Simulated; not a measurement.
A series of calculations on CaF2

### Vibrations

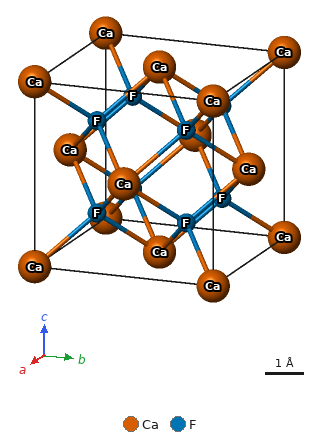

Phonons of solid CaF2 relaxed at 18 GPa, space group Fm-3m (No. 225), at the zone centre. Style: ball-and-stick. Shown: the conventional cell (4 times the calculation's cell), slightly off an axis. Lengths and directions refer to the drawn axes.

Theory: DFT LDA, scalar-relativistic, plane waves, PAW.

Input file:
```yaml
crystal:
  lattice:
    - [0.0, 2.5485805271, 2.5485805271]
    - [2.5485805271, 0.0, 2.5485805271]
    - [2.5485805271, 2.5485805271, 0.0]
  atoms:
    - { symbol: Ca, position: [0.0, 0.0, 0.0] }
    - { symbol: F, position: [0.25, 0.25, 0.25] }
    - { symbol: F, position: [0.75, 0.75, 0.75] }
basis:
  ecutwfc: 420
kpoints:
  mp_grid: { grid: [8, 8, 8] }
hamiltonian:
  xc: lda
scf:
  occupations: { method: fixed }
output:
  eigenvalues: true
phonons:
  method: dfpt
  dielectric: true
  rigid_motions: translations
  eigenvectors: true
```

Launched with:
```bash
dft run input.yaml --threads 1 --pin off --max-ram 3072MiB --backend cpu --events-out ev --progress --plain --runs-dir out
```

Frequencies are those without the non-analytic (LO–TO) term.

### List the optical modes.

The calculation's cell holds 3 atoms, so there are 6 optical modes, in 2 levels. The optical modes span T₁u + T₂g. No level is unstable.

```json
{"level": "1", "symmetry": "T₁u", "frequency (cm⁻¹)": "375", "activity": "infrared-active"}
{"level": "2", "symmetry": "T₂g", "frequency (cm⁻¹)": "417", "activity": "Raman-active"}
```

The modes drawn as arrows (one member of each degenerate set):

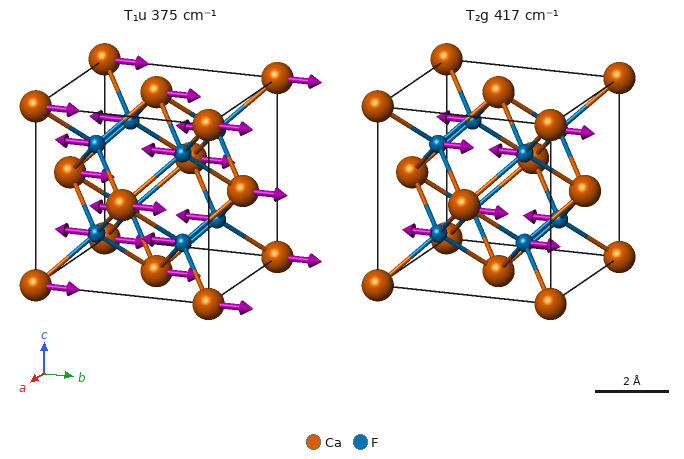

### Vibrations

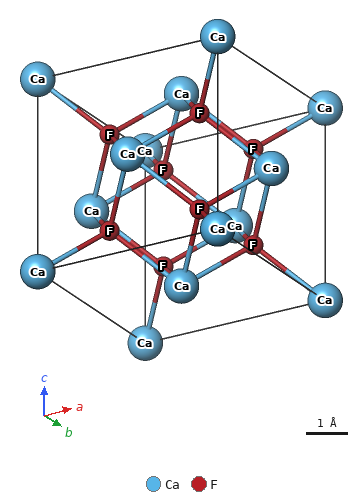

Lattice vibrations of crystalline CaF2 relaxed at 7 GPa, space group Fm-3m (No. 225), at the zone centre. Style: ball-and-stick. Shown: the conventional cell (4 times the calculation's cell), from a free direction. Lengths and directions refer to the drawn axes.

Method: DFT LDA, scalar-relativistic, plane waves, PAW.

Input file:
```yaml
crystal:
  lattice:
    - [0.0, 2.610104523, 2.610104523]
    - [2.610104523, 0.0, 2.610104523]
    - [2.610104523, 2.610104523, 0.0]
  atoms:
    - { symbol: Ca, position: [0.0, 0.0, 0.0] }
    - { symbol: F, position: [0.25, 0.25, 0.25] }
    - { symbol: F, position: [0.75, 0.75, 0.75] }
basis:
  ecutwfc: 420
kpoints:
  mp_grid: { grid: [8, 8, 8] }
hamiltonian:
  xc: lda
scf:
  occupations: { method: fixed }
output:
  eigenvalues: true
phonons:
  method: dfpt
  dielectric: true
  rigid_motions: translations
  eigenvectors: true
```

Launched with:
```bash
dft run input.yaml --threads 1 --pin off --max-ram 3072MiB --backend cpu --events-out ev --progress --plain --runs-dir out
```

Frequencies are those without the non-analytic (LO–TO) term.

Which optical modes does it have, at what frequencies, and is it stable there?

The calculation's cell holds 3 atoms, so there are 6 optical modes, in 2 levels. The optical modes span T₁u + T₂g. No level is unstable.

```tsv
level	symmetry	frequency (cm⁻¹)	activity
1	T₁u	321	infrared-active
2	T₂g	373	Raman-active
```

The modes drawn as arrows (one member of each degenerate set):

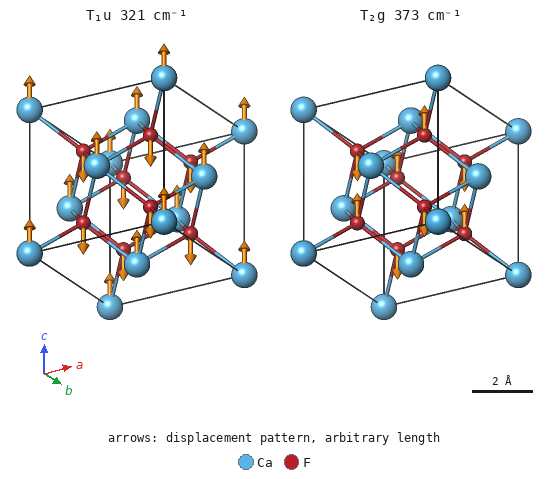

### Softest mode

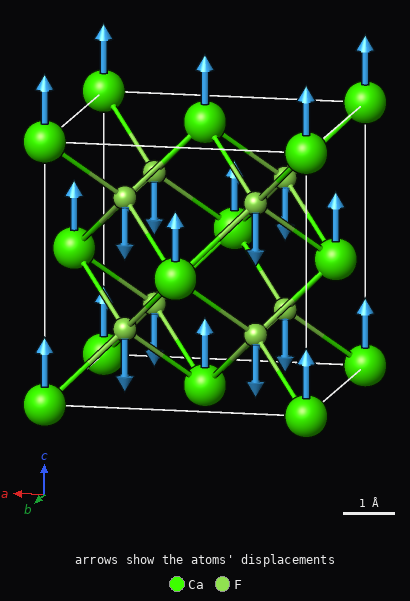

The lowest optical mode of a crystal of CaF2, space group Fm-3m (No. 225), at the zone centre. The blue arrows are the displacements of the atoms (eigenvector over the root of the mass), of arbitrary overall length and sign. Style: ball-and-stick. Shown: the conventional cell (4 times the calculation's cell), from a free direction. Lengths and directions refer to the drawn axes.

Method: DFT LDA, scalar-relativistic, plane waves, PAW.

Input
```yaml
crystal:
  lattice:
    - [0.0, 2.6629890216, 2.6629890216]
    - [2.6629890216, 0.0, 2.6629890216]
    - [2.6629890216, 2.6629890216, 0.0]
  atoms:
    - { symbol: Ca, position: [0.0, 0.0, 0.0] }
    - { symbol: F, position: [0.25, 0.25, 0.25] }
    - { symbol: F, position: [0.75, 0.75, 0.75] }
basis:
  ecutwfc: 420
kpoints:
  mp_grid: { grid: [8, 8, 8] }
hamiltonian:
  xc: lda
scf:
  occupations: { method: fixed }
output:
  eigenvalues: true
phonons:
  method: dfpt
  dielectric: true
  rigid_motions: translations
  eigenvectors: true
```

Run as
```bash
dft run input.yaml --threads 1 --pin off --max-ram 3072MiB --backend cpu --events-out ev --progress --plain --runs-dir out
```

Frequencies are those without the non-analytic (LO–TO) term.

> Is the structure stable against all modes at this point?

Yes: this softest mode has a real frequency, and so have all others here. That speaks for this wave vector alone: the rest of the zone isn't judged here. This is the T₁u mode (triply degenerate; one member of the set is drawn) at 278 cm⁻¹, the lowest optical level, infrared-active by symmetry. The F sublattice moves against the Ca sublattice, along c; the kinetic energy is shared as F 51 %, Ca 49 %. Its infrared intensity is 20 (D/Å)²/amu for the set. The value is the transverse one; the longitudinal partner lies at 487 cm⁻¹.

### Softest mode

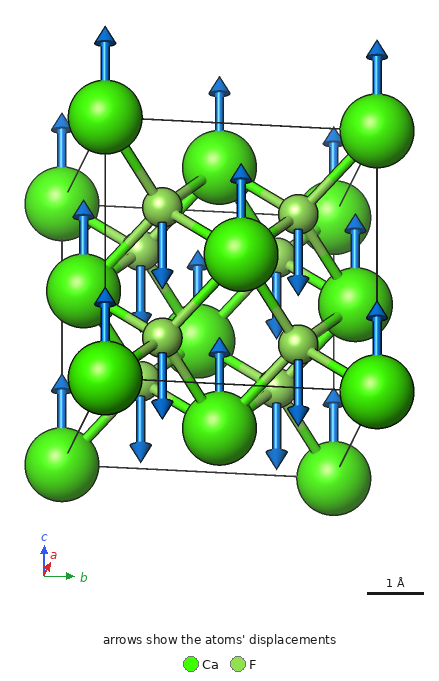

The lowest optical mode of crystalline CaF$_{2}$ relaxed at 35 GPa, space group Fm-3m (No. 225), at the zone centre. Displacements are drawn as blue arrows; their common scale and sign are arbitrary. Style: ball-and-stick. Shown: the conventional cell (4 times the calculation's cell), from a free direction. Lengths and directions refer to the drawn axes.

The calculation used DFT LDA, scalar-relativistic, plane waves, PAW.

The input:
```yaml
crystal:
  lattice:
    - [0.0, 2.4804543675, 2.4804543675]
    - [2.4804543675, 0.0, 2.4804543675]
    - [2.4804543675, 2.4804543675, 0.0]
  atoms:
    - { symbol: Ca, position: [0.0, 0.0, 0.0] }
    - { symbol: F, position: [0.25, 0.25, 0.25] }
    - { symbol: F, position: [0.75, 0.75, 0.75] }
basis:
  ecutwfc: 420
kpoints:
  mp_grid: { grid: [8, 8, 8] }
hamiltonian:
  xc: lda
scf:
  occupations: { method: fixed }
output:
  eigenvalues: true
phonons:
  method: dfpt
  dielectric: true
  rigid_motions: translations
  eigenvectors: true
```

Run as
```bash
dft run input.yaml --threads 1 --pin off --max-ram 3072MiB --backend cpu --events-out ev --progress --plain --runs-dir out
```

Frequencies are those without the non-analytic (LO–TO) term.

Question: Is this crystal at a minimum with respect to the drawn distortion?

Answer: Yes: this softest mode has a real frequency, and so have all others here. That speaks for this wave vector alone: the rest of the zone isn't judged here. This is the T₁u mode (triply degenerate; one member of the set is drawn) at 439 cm⁻¹, the lowest optical level, infrared-active by symmetry. The F sublattice moves against the Ca sublattice, along c; the kinetic energy is shared as F 51 %, Ca 49 %. Its infrared intensity is 21 (D/Å)²/amu for the set. The value is the transverse one; the longitudinal partner lies at 624 cm⁻¹.

Run times: 4 timed runs behind this (LDA phonon) needed 18 to 25 s of wall time each, on one thread of Intel Xeon Platinum 8375C (Ice Lake). The hosts were shared with other jobs. The program was a development build.
